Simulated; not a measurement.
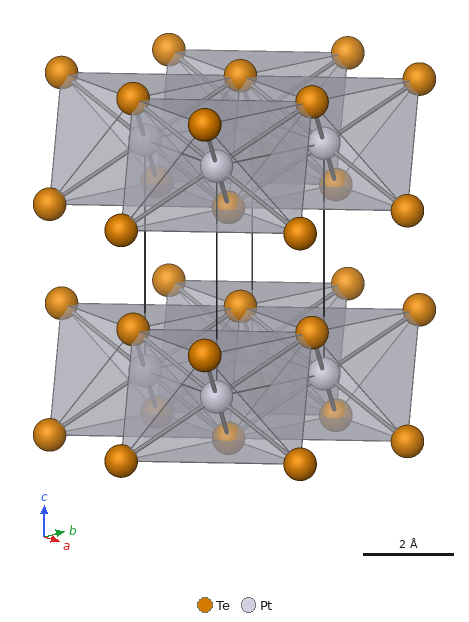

The structure as given in the input (polyhedral view of the cell of the calculation, seen slightly off an axis; polyhedra are completed across the faces of the cell).

# Single-point calculation of PtTe2

PtTe2 (P-3m1, 3 atoms in the cell), computed with DFT PBE+D3(BJ), scalar-relativistic, plane waves, PAW, no spin polarisation.

The structure derives from an entry of the Crystallography Open Database. Figures and captions count atoms from 1; the log counts them from 0 in places.

Output:
```
Engine: dft, x86_64-unknown-linux-gnu
Pseudopotentials: kind: paw
Pseudopotential: Te, paw, valence charge 16, recommended cutoff 420 eV (normal), Te.paw
Pseudopotential: Pt, paw, valence charge 18, recommended cutoff 420 eV (normal), Pt.paw
Functional definition: PBE
  parameter kappa = 0.804
  parameter beta = 0.06672455060314922
  exchange = pbe_x(kappa = kappa, mu = beta*pi^2/3)
  correlation = pbe_c(beta = beta)
Crystal: 3 atoms, lattice volume = 72.871 Å³
Basis set: ecut = 420 eV, 1409 PW (Γ), exchange–correlation on 54×54×72 points (8 copies of the dense FFT grid, shifted against one another)
Bands: 30, of which v1, the nominal top of the filled ones, is band 25 counted from 1 (24 counted from 0)
Symmetry: 12 space group operations
Space group: P-3m1 (ITA 164), of the structure as read, at distance tolerance 4.2e-5 Å
k-points: 24 of 144
Non-local potential: Te, projectors of the file, l = 0: 2, l = 1: 2, l = 2: 2, l = 3: 2
Non-local potential: Pt, projectors of the file, l = 0: 3, l = 1: 2, l = 2: 2, l = 3: 1
PAW form: soft (Blöchl's): semilocal exchange-correlation on the pseudo side does not see the compensation charge
PAW one-centre angular grid: Te, 590 points (default); XC on 64 Gauss nodes
PAW one-centre angular grid: Pt, 590 points (default); XC on 64 Gauss nodes
Initial density: superposition of atomic densities (neutral atoms: chi_scale 0, normalization atom), corrected by the library's trained network
Initial wavefunctions: pseudopotential atomic-orbital guess
Functional: x = pbe(κ = 0.804, μ = 0.2195149727645171), c = pbe(β = 0.06672455060314922)
SCF iter   1: F=—  HF=-26485.657214 eV  |F-HF|=—  |Δ(HF+E_count)|=         —  Δρ=2.74e-3  dr2=5.28e-3  ethr=1.77e-3  ⟨swp⟩=6.3  Hψ=3114  notcnv=0
preconditioner: auto → LDOS  [metal: Δε(μ)=0.071 eV  Ē_g=9.166 eV  σ=0.100 eV  W_gap=0.38  n_scr=22 (ndim 8)  ℏωp=20.4 eV  f_vac=0.016  D(μ)=0.72/eV (n_scr^D=2)  β→1.0]
SCF iter   2: F=—  HF=-26485.658925 eV  |F-HF|=—  |Δ(HF+E_count)|=   1.71e-3  Δρ=2.65e-3  dr2=7.10e-3  ethr=1.06e-5  ⟨swp⟩=2.0  Hψ=1520  notcnv=0  defer=1
SCF iter   3: F=—  HF=-26485.657126 eV  |F-HF|=—  |Δ(HF+E_count)|=   1.80e-3  Δρ=3.79e-4  dr2=1.16e-4  ethr=1.06e-5  ⟨swp⟩=2.0  Hψ=1277  notcnv=0  defer=1
SCF iter   4: F=—  HF=-26485.657103 eV  |F-HF|=—  |Δ(HF+E_count)|=   2.27e-5  Δρ=8.34e-5  dr2=9.06e-6  ethr=2.33e-7  ⟨swp⟩=2.0  Hψ=1273  notcnv=0  defer=1
SCF iter   5: F=—  HF=-26485.657089 eV  |F-HF|=—  |Δ(HF+E_count)|=   1.41e-5  Δρ=2.35e-5  dr2=7.24e-7  ethr=1.81e-8  ⟨swp⟩=2.0  Hψ=1208  notcnv=0  defer=1
SCF iter   6: F=-26485.657089 eV  HF=-26485.657089 eV  |F-HF|=4.06e-9  |Δ(HF+E_count)|=   9.33e-8  Δρ=4.46e-6  dr2=1.61e-8  ethr=2.00e-10  ⟨swp⟩=8.3  Hψ=3219  notcnv=0
SCF 1 converged in 6 iterations: F = -26485.657089 eV  dr2 = 1.61e-8
  greatest PAW one-centre occupation: 1.000 electrons in one spin orbital (limit 2), on the Pt atom at site 2 (counted from 0), in its partial waves of l = 0
```

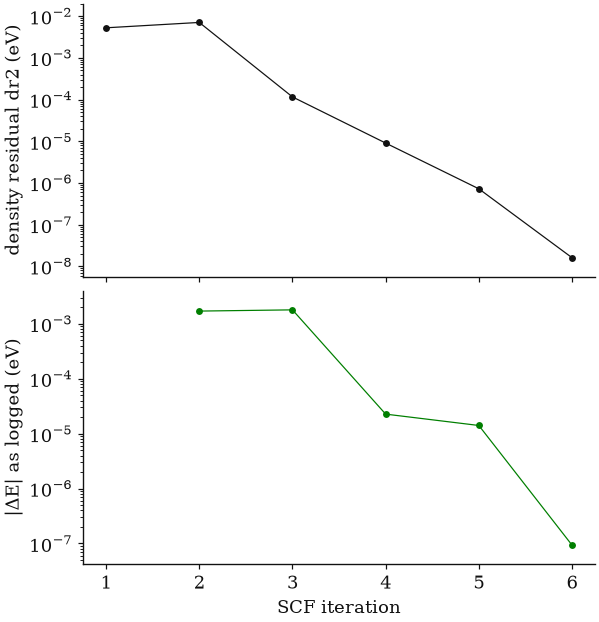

Convergence of the self-consistent field: density residual dr2 and size of the energy change against the SCF iteration. The residual falls almost steadily, with no more than small rises.

```
SCF converged after 6 iterations
Free energy (F): -26485.657089 eV
Harris-Foulkes:  -26485.657089 eV  (|F-HF|=4.06e-9)
Internal energy: -26485.653461 eV  (E = F + TS)
E sigma→0 (E₀):  -26485.655275 eV
Entropy (-TS):   -0.003628 eV (-1.209 meV/atom)
Fermi energy:    14.041692 eV
--- Per-component energies (eV) ---
  E_band       = -694.092359
  E_kinetic    = 1003.782116
  E_local      = -4556.927355  (includes V_loc(G=0)·N_el)
  E_nonlocal   = -421.489859
  E_hartree    = 2422.396303
  E_xc         = -512.876453
  E_vxc        = -514.562659  (∫ρ·V_xc dr)
  E_paw        = -18779.436115  (= ΣΔE_a)
  E_vpaw       = -1049.693684  (= ΣTr[D̂ρ^β])
  E_aug_tail   = -0.000136  (compensation charges beyond the density's cutoff)
  E_ewald      = -5639.418674
  E_disp       = -1.683288  (pairwise vdW)
  E_smearing   = -0.003628  (= −TS)
  E_closure    = 0.000000  (closes the sum)
  Σ components = -26485.657089   (vs F -26485.657089, Δ=0.00e0)
--- Forces (eV/Å), atoms counted from 1 ---
  atom   1  Te    -0.00000000     0.00000000     0.99293866
  atom   2  Te     0.00000000    -0.00000000    -0.99293866
  atom   3  Pt    -0.00000000     0.00000000     0.00000000
  max |Σ_I F_I| component: 2.22e-16 eV/Å
--- Stress (GPa, compression-positive) ---
        4.489907      -0.000000       0.000000
       -0.000000       4.489907       0.000000
       -0.000000       0.000000       3.265880
  P = ⅓ Tr σ = 4.0819 GPa (40.819 kbar)
--- Band table (eV; the first three rows and the last of 24) ---
  k-point 0: bands = ["-85.3377", "-39.6216", "-39.6216", "-39.4936", "-23.6297", "-23.6297", "-23.6153", "-23.6150", "-23.6150", "-23.6142", "-23.6142", "-23.6116", "-23.6033", "-23.6033", "-0.2626", "3.2590", "7.1242", "7.9282", "7.9282", "9.9909", "9.9909", "11.2549", "13.4175", "13.4175", "15.1581", "15.1581", "15.3517", "16.7237", "18.3517", "19.8659"]
  k-point 1: bands = ["-85.3377", "-39.6216", "-39.6216", "-39.4936", "-23.6274", "-23.6274", "-23.6170", "-23.6170", "-23.6148", "-23.6142", "-23.6142", "-23.6121", "-23.6037", "-23.6037", "-0.0020", "2.4640", "7.9658", "7.9658", "8.1489", "9.9735", "9.9735", "11.3519", "13.0934", "13.0934", "14.0809", "15.6924", "15.6924", "17.1764", "19.1751", "19.4907"]
  k-point 2: bands = ["-85.3377", "-39.6216", "-39.6216", "-39.4936", "-23.6234", "-23.6234", "-23.6201", "-23.6201", "-23.6149", "-23.6149", "-23.6137", "-23.6131", "-23.6038", "-23.6038", "0.4396", "1.6334", "8.0045", "8.0045", "9.2105", "9.9581", "9.9581", "11.7031", "12.6129", "12.8396", "12.8396", "16.2602", "16.2602", "18.0484", "18.9982", "18.9982"]
  k-point 23: bands = ["-85.3376", "-39.6240", "-39.6240", "-39.4933", "-23.6230", "-23.6230", "-23.6199", "-23.6198", "-23.6133", "-23.6132", "-23.6132", "-23.6070", "-23.6049", "-23.6049", "2.1332", "2.1332", "7.7216", "7.7216", "7.7355", "9.7610", "9.7610", "9.9208", "10.2751", "11.1815", "11.1815", "16.4246", "16.4246", "19.8136", "20.7488", "20.7488"]
```

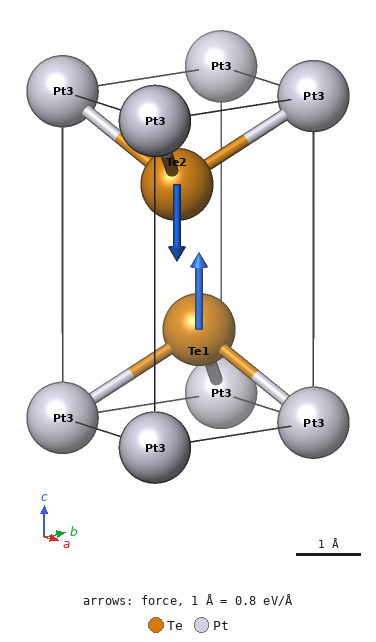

Forces on the atoms as blue arrows (ball-and-stick view of the cell of the calculation, seen slightly off an axis; atoms are numbered from 1 in the order of the input). The largest act on Te1, Te2 (0.99 eV/Å). The geometry is not a stationary point of this energy.

This output came from the following input.

Input:
```yaml
crystal:
  lattice:
    - [4.0179994522, 0.0, 0.0]
    - [-2.0089997261, 3.4796895981, 0.0]
    - [0.0, 0.0, 5.2119993301]
  atoms:
    - { symbol: Te, position: [0.3333333333, 0.6666666667, 0.25] }
    - { symbol: Te, position: [0.6666666667, 0.3333333333, 0.75] }
    - { symbol: Pt, position: [0.0, 0.0, 0.0] }
basis:
  ecutwfc: 420
kpoints:
  mp_grid: { grid: [6, 6, 4] }
hamiltonian:
  xc: pbe
  dispersion: d3bj
scf:
  occupations: { method: gaussian, width: 0.1 }
output:
  forces: true
  stress: true
  eigenvalues: true
```

Command:
```bash
dft run input.yaml --threads 2 --pin off --max-ram 5632MiB --backend cpu --events-out ev --progress --plain --runs-dir out
```

Summary:

| quantity | value |
| --- | --- |
| outcome | converged |
| space group (tolerance 0.01 Å) | P-3m1 (164) |
| electrons treated | 50 |
| free energy | −26485.6571 eV |
| Fermi energy | 14.042 eV |
| gap on the k-point mesh | none (metallic) |
| pressure | 4.08 GPa |
| largest force (length of the vector) | 0.993 eV/Å |
| hardware | 2 threads of Intel Xeon @ 2.50GHz (Skylake/Cascade Lake), 16 GiB of memory available, shared host |
| wall time | 6.5 s (CPU time 5.7 s) |
| peak memory | 0.36 GiB |

Spin–orbit coupling is left out, which matters for Pt.
